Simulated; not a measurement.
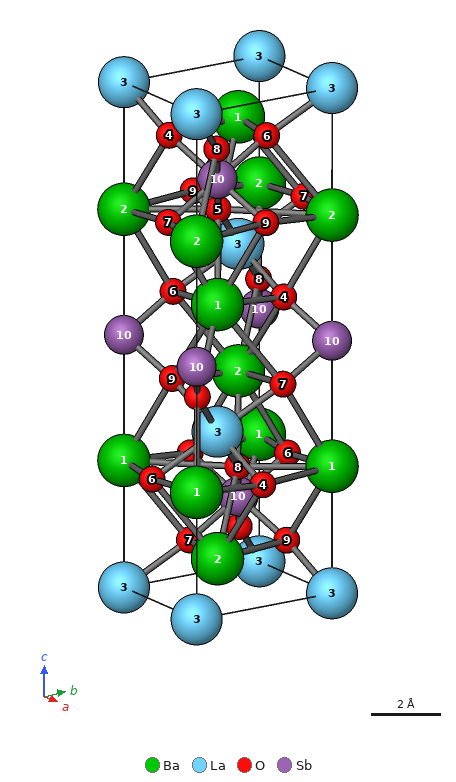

Figure 1. The structure (ball-and-stick view of the cell 3 times as large as that of the calculation, set on its symmetry axes, seen slightly off an axis; atoms are numbered from 1 in the order of the input).

## Run report: Ba₂LaSbO₆, single-point calculation

The run: single-point calculation of Ba₂LaSbO₆ (10 atoms in the cell). Method and program: DFT PBE, scalar-relativistic, plane waves, PAW, no spin polarisation.

The structure derives from a Materials Project entry. Figures and captions count atoms from 1; the log counts them from 0 in places.

Input
```yaml
crystal:
  lattice:
    - [3.07927063, 1.77781773, 4.97538816]
    - [-3.07927063, 1.77781773, 4.97538816]
    - [0.0, -3.55563546, 4.97538816]
  atoms:
    - { symbol: Ba, position: [0.25143934, 0.25143934, 0.25143934] }
    - { symbol: Ba, position: [0.74856066, 0.74856066, 0.74856066] }
    - { symbol: La, position: [0.0, 0.0, 0.0] }
    - { symbol: O, position: [0.27368007, 0.68707703, 0.77103316] }
    - { symbol: O, position: [0.22896684, 0.72631993, 0.31292297] }
    - { symbol: O, position: [0.68707703, 0.77103316, 0.27368007] }
    - { symbol: O, position: [0.31292297, 0.22896684, 0.72631993] }
    - { symbol: O, position: [0.77103316, 0.27368007, 0.68707703] }
    - { symbol: O, position: [0.72631993, 0.31292297, 0.22896684] }
    - { symbol: Sb, position: [0.5, 0.5, 0.5] }
basis:
  ecutwfc: 420
kpoints:
  mp_grid: { grid: [6, 6, 6] }
hamiltonian:
  xc: pbe
scf:
  occupations: { method: gaussian, width: 0.1 }
output:
  forces: true
  stress: true
  eigenvalues: true
```

Run as:
```bash
dft run input.yaml --threads 8 --pin off --max-ram 14336MiB --backend cpu --events-out ev --progress --plain --runs-dir out
```

Log
```
Engine: dft, aarch64-unknown-linux-gnu
Pseudopotentials: kind: paw
Pseudopotential: Ba, paw, valence charge 10, recommended cutoff 420 eV (normal), Ba.paw
Pseudopotential: La, paw, valence charge 11, recommended cutoff 420 eV (normal), La.paw
Pseudopotential: O, paw, valence charge 6, recommended cutoff 420 eV (normal), O.paw
Pseudopotential: Sb, paw, valence charge 15, recommended cutoff 420 eV (normal), Sb.paw
Functional definition: PBE
  parameter kappa = 0.804
  parameter beta = 0.06672455060314922
  exchange = pbe_x(kappa = kappa, mu = beta*pi^2/3)
  correlation = pbe_c(beta = beta)
Crystal: 10 atoms, lattice volume = 163.423 Å³
Basis set: ecut = 420 eV, 3179 PW (Γ), exchange–correlation on 90×90×90 points (8 copies of the dense FFT grid, shifted against one another)
Bands: 51, of which v1, the nominal top of the filled ones, is band 41 counted from 1 (40 counted from 0)
Symmetry: 6 space group operations
Space group: R-3 (ITA 148), of the structure as read, at distance tolerance 5.5e-5 Å
k-points: 40 of 216
Non-local potential: Ba, projectors of the file, l = 0: 3, l = 1: 2, l = 2: 2, l = 3: 2
Non-local potential: La, projectors of the file, l = 0: 3, l = 1: 2, l = 2: 2, l = 3: 3
Non-local potential: O, projectors of the file, l = 0: 2, l = 1: 2, l = 2: 1
Non-local potential: Sb, projectors of the file, l = 0: 2, l = 1: 2, l = 2: 2, l = 3: 2
PAW form: soft (Blöchl's): semilocal exchange-correlation on the pseudo side does not see the compensation charge
PAW one-centre angular grid: Ba, 194 points (default); XC on 64 Gauss nodes
PAW one-centre angular grid: La, 590 points (default); XC on 64 Gauss nodes
PAW one-centre angular grid: O, 110 points (default); XC on 64 Gauss nodes
PAW one-centre angular grid: Sb, 590 points (default); XC on 64 Gauss nodes
Initial density: superposition of atomic densities (neutral atoms: chi_scale 0, normalization atom), corrected by the library's trained network
Initial wavefunctions: pseudopotential atomic-orbital guess
Functional: x = pbe(κ = 0.804, μ = 0.2195149727645171), c = pbe(β = 0.06672455060314922)
SCF iter   1: F=—  HF=-28049.324829 eV  |F-HF|=—  |Δ(HF+E_count)|=         —  Δρ=1.03e-3  dr2=8.83e-4  ethr=1.77e-3  ⟨swp⟩=8.2  Hψ=9595  notcnv=0
preconditioner: auto → Resta (q_TF=auto, 2.432 Å⁻¹)  ε∞=4.5  [insulator: Δε(μ)=4.124 eV  Ē_g=12.621 eV  σ=0.100 eV  W_gap=1.00  n_scr=50 (ndim 8)  ℏωp=23.6 eV  f_vac=0.000  D(μ)=0.00/eV (n_scr^D=0)  ε∞_Penn≈4.5]
SCF iter   2: F=—  HF=-28049.325031 eV  |F-HF|=—  |Δ(HF+E_count)|=   2.02e-4  Δρ=6.14e-4  dr2=4.22e-4  ethr=1.08e-6  ⟨swp⟩=3.0  Hψ=5129  notcnv=0  defer=2
SCF iter   3: F=—  HF=-28049.325423 eV  |F-HF|=—  |Δ(HF+E_count)|=   3.93e-4  Δρ=2.77e-4  dr2=9.05e-5  ethr=5.15e-7  ⟨swp⟩=2.0  Hψ=3450  notcnv=0  defer=1
automatic band count: iteration 3 solves 50 bands in place of 51: the levels show a gap, and the empty bands left out lie too high to hold charge; the band table lists the bands solved (type scf.n_extra_bands for more)
SCF iter   4: F=—  HF=-28049.325610 eV  |F-HF|=—  |Δ(HF+E_count)|=   1.86e-4  Δρ=1.54e-4  dr2=4.03e-5  ethr=1.10e-7  ⟨swp⟩=2.0  Hψ=3174  notcnv=0  defer=1
SCF iter   5: F=—  HF=-28049.325603 eV  |F-HF|=—  |Δ(HF+E_count)|=   6.32e-6  Δρ=4.68e-5  dr2=1.86e-6  ethr=4.92e-8  ⟨swp⟩=2.1  Hψ=3115  notcnv=0  defer=1
SCF iter   6: F=-28049.325604 eV  HF=-28049.325604 eV  |F-HF|=1.54e-8  |Δ(HF+E_count)|=   4.77e-7  Δρ=5.11e-6  dr2=5.24e-8  ethr=1.22e-10  ⟨swp⟩=9.7  Hψ=11174  notcnv=0
SCF 1 converged in 6 iterations: F = -28049.325604 eV  dr2 = 5.24e-8
  greatest PAW one-centre occupation: 0.997 electrons in one spin orbital (limit 2), on the Sb atom at site 9 (counted from 0), in its partial waves of l = 2
SCF converged after 6 iterations
Free energy (F): -28049.325604 eV
Harris-Foulkes:  -28049.325604 eV  (|F-HF|=1.54e-8)
Internal energy: -28049.325604 eV  (E = F + TS)
E sigma→0 (E₀):  -28049.325604 eV
Fermi energy:    11.015185 eV
--- Per-component energies (eV) ---
  E_band       = -169.731711
  E_kinetic    = 1795.828965
  E_local      = -4786.269293  (includes V_loc(G=0)·N_el)
  E_nonlocal   = 869.732464
  E_hartree    = 1949.572142
  E_xc         = -1062.696786
  E_vxc        = -1088.270396  (∫ρ·V_xc dr)
  E_paw        = -21401.515211  (= ΣΔE_a)
  E_vpaw       = -859.919445  (= ΣTr[D̂ρ^β])
  E_aug_tail   = 0.014436  (compensation charges beyond the density's cutoff)
  E_ewald      = -5413.992321
  E_smearing   = -0.000000  (= −TS)
  E_closure    = 0.000000  (closes the sum)
  Σ components = -28049.325604   (vs F -28049.325604, Δ=0.00e0)
--- Forces (eV/Å), atoms counted from 1 ---
  atom   1  Ba     0.00000000    -0.00000000     0.00678928
  atom   2  Ba    -0.00000000     0.00000000    -0.00678928
  atom   3  La     0.00000000     0.00000000    -0.00000000
  atom   4  O     -0.19487394    -0.23184919     0.21424697
  atom   5  O     -0.29822426     0.05284119    -0.21424697
  atom   6  O     -0.10335032     0.28469038     0.21424697
  atom   7  O      0.10335032    -0.28469038    -0.21424697
  atom   8  O      0.29822426    -0.05284119     0.21424697
  atom   9  O      0.19487394     0.23184919    -0.21424697
  atom  10  Sb    -0.00000000     0.00000000    -0.00000000
  max |Σ_I F_I| component: 5.55e-17 eV/Å
--- Stress (GPa, compression-positive) ---
        1.737761       0.000000      -0.000000
       -0.000000       1.737761      -0.000000
       -0.000000      -0.000000       1.989880
  P = ⅓ Tr σ = 1.8218 GPa (18.218 kbar)
--- Band table (eV; the first three rows and the last of 40) ---
  k-point 0: bands = ["-20.4252", "-18.8793", "-18.8793", "-18.6963", "-18.6895", "-18.6895", "-16.4573", "-16.3797", "-8.3711", "-7.7749", "-7.7749", "-7.7210", "-6.5639", "-6.5639", "-3.8830", "-3.8428", "-3.8428", "-1.9330", "-1.8685", "-1.8685", "-1.5070", "-1.4910", "-1.4910", "1.8946", "5.9793", "6.0572", "6.0572", "6.9432", "6.9432", "7.0865", "7.1742", "7.1742", "8.0732", "8.0920", "8.0920", "8.3327", "8.3327", "8.3591", "8.8635", "8.8635", "8.8749", "13.0781", "13.8136", "13.8136", "14.1818", "14.3137", "14.3542", "14.3542", "14.3673", "14.3673"]
  k-point 1: bands = ["-20.4244", "-18.8794", "-18.8794", "-18.6963", "-18.6896", "-18.6895", "-16.4524", "-16.3843", "-8.5143", "-7.7155", "-7.6752", "-7.6037", "-6.6846", "-6.6823", "-3.9360", "-3.7783", "-3.7342", "-1.8905", "-1.8323", "-1.7859", "-1.5267", "-1.5151", "-1.4996", "2.0943", "5.5835", "5.6323", "5.8122", "6.9552", "7.0546", "7.0922", "7.4617", "7.4901", "7.9305", "7.9462", "8.0643", "8.1411", "8.3291", "8.3499", "8.8140", "8.8246", "8.8434", "13.3579", "13.9521", "14.0354", "14.2135", "14.3148", "14.4029", "14.4347", "14.5002", "14.5440"]
  k-point 2: bands = ["-20.4230", "-18.8795", "-18.8794", "-18.6964", "-18.6897", "-18.6895", "-16.4385", "-16.3980", "-8.7114", "-7.5441", "-7.5152", "-7.3545", "-6.9660", "-6.9569", "-4.1410", "-3.5911", "-3.5254", "-1.7946", "-1.7464", "-1.6153", "-1.5770", "-1.5534", "-1.4945", "2.5059", "5.0801", "5.1215", "5.3050", "6.8283", "7.0996", "7.1153", "7.5083", "7.5448", "7.6247", "7.9635", "8.0864", "8.2538", "8.3467", "8.3733", "8.7055", "8.7233", "8.7888", "13.7802", "14.2075", "14.2357", "14.3964", "14.4992", "14.5472", "14.5856", "14.6802", "14.7290"]
  k-point 39: bands = ["-20.4222", "-18.8794", "-18.8794", "-18.6967", "-18.6895", "-18.6895", "-16.4195", "-16.4162", "-8.7645", "-7.3075", "-7.3075", "-7.2812", "-7.2812", "-7.2112", "-4.2662", "-3.4506", "-3.4506", "-1.6610", "-1.6610", "-1.5960", "-1.5960", "-1.5304", "-1.5046", "2.6816", "4.9295", "4.9295", "5.0509", "6.8241", "7.1738", "7.1738", "7.2302", "7.4421", "7.4421", "8.0697", "8.0697", "8.2756", "8.3742", "8.3742", "8.6450", "8.6923", "8.6923", "13.9279", "14.2847", "14.4849", "14.4849", "14.5228", "14.5269", "14.5269", "14.7165", "14.7748"]
```

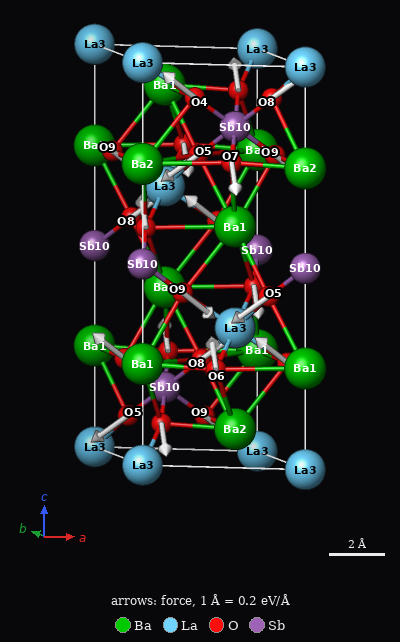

Figure 2. Forces on the atoms as white arrows (ball-and-stick view of the cell 3 times as large as that of the calculation, set on its symmetry axes, seen slightly off an axis; atoms are numbered from 1 in the order of the input); the smallest are left out. The largest act on all 6 O atoms (0.37 eV/Å). The geometry is not a stationary point of this energy.

Key numbers

```tsv
quantity	value
outcome	converged
space group (tolerance 0.01 Å)	R-3 (148)
electrons treated	82
free energy	−28049.3256 eV
Fermi energy	11.015 eV
gap on the k-point mesh	4.13 eV
pressure	1.82 GPa
largest force (length of the vector)	0.371 eV/Å
hardware	8 threads of Arm Neoverse V1, 24 GiB of memory available, shared host
wall time	3.5 s (CPU time 24 s)
peak memory	0.91 GiB
```
